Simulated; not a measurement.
Consider GaSe.

Input

```
crystal:
  lattice:
    - [1.8861243012, 1.088954373, 7.9354723411]
    - [-1.8861243012, 1.088954373, 7.9354723411]
    - [0.0, -2.177908746, 7.9354723411]
  atoms:
    - { symbol: Ga, position: [0.9484913701, 0.9484913701, 0.9484913701] }
    - { symbol: Ga, position: [0.0511317806, 0.0511317806, 0.0511317806] }
    - { symbol: Se, position: [0.2324701737, 0.2324701737, 0.2324701737] }
    - { symbol: Se, position: [0.4339066757, 0.4339066757, 0.4339066757] }
basis:
  ecutwfc: 420
kpoints:
  mp_grid: { grid: [12, 12, 12] }
hamiltonian:
  xc: pbesol
scf:
  occupations: { method: gaussian, width: 0.02 }
output:
  forces: true
  stress: true
  eigenvalues: true
  write_density: true
  write_potential: true
  elf: true
  volumetric_format: npy
relax:
  adjacent_minimum: "off"
  f_tol: 0.005
  max_steps: 50
  cell: { stress_tol: 0.05 }
```

Run with:

```sh
dft run input.yaml --threads 1 --pin off --max-ram 2560MiB --backend cpu --events-out ev --progress --plain --runs-dir out
```

Below, planes, directions and counts refer to the conventional cell (a = 3.75 Å, b = 3.75 Å, c = 24.49 Å, α = 90.00°, β = 90.00°, γ = 120.00°).

The fields are those of the relaxed geometry.

Space group R3m; a cell that goes back to a database of computed crystals (as listed there, or changed since), not necessarily the ambient phase.

Method: DFT PBEsol, scalar-relativistic, plane waves, PAW.

> What can the converged valence pseudo-density and electron localisation function tell about the bonding?

Ga–Ga (2.43 Å): ρ is about 0.45 e/Å³ halfway; the ELF peaks at about 0.70 between the atoms.

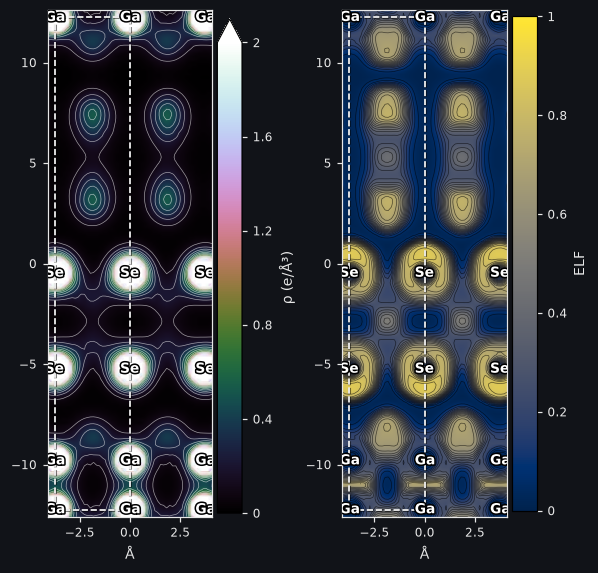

Computed valence pseudo-density and electron localisation function on the (100) plane of the conventional cell, in this order. 

Core electrons are frozen (PAW), and the valence fields are smoothed inside the atomic spheres.

The PBEsol cell relaxation behind this (4 atoms in its input) needed 6.9 min of wall time on one thread of Intel Xeon at 2.7 GHz, with a peak memory of 0.77 GiB. The host was shared, so the time is rough. The program was a development build.
